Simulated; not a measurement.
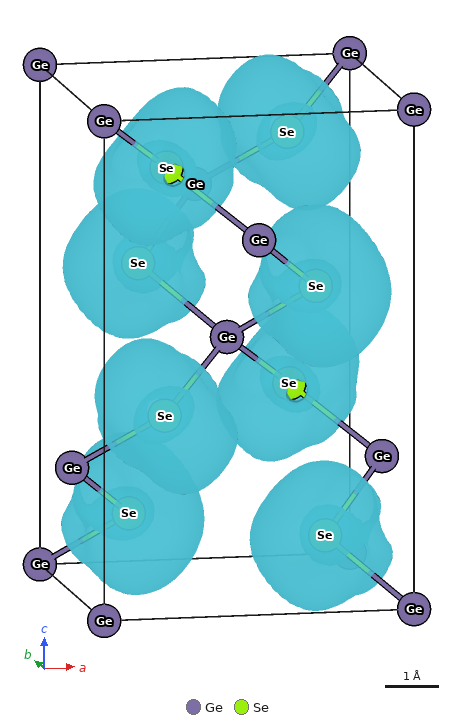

The picture shows: GeSe$_{2}$. Isosurface of the electron localisation function at 0.65 (cyan), seen slightly off an axis. Core shells and regions of very low density are left out. Sticks mark near contacts.

Space group I-42d; a structure from a database of computed crystals, not necessarily the ambient phase.

All numbers below come from DFT PBE, spin-orbit coupling, plane waves, PAW.

Describe the localisation domains.

The surface consists of eight regions on Se in which the atom's valence shell and bonds are merged, counted in one cell of 12 atoms. Any copies at cell faces, edges or corners count once.

Values along the shortest contacts:
Ge–Se (2.40 Å): the ELF is about 0.75 at the midpoint.

Cost: the PBE single point with spin-orbit coupling behind this (6 atoms in its input) took 13 min (wall time) on one thread of AMD EPYC (Zen 3), with a peak memory of 2.2 GiB. The host was shared, so the time is rough. The program was a development build.
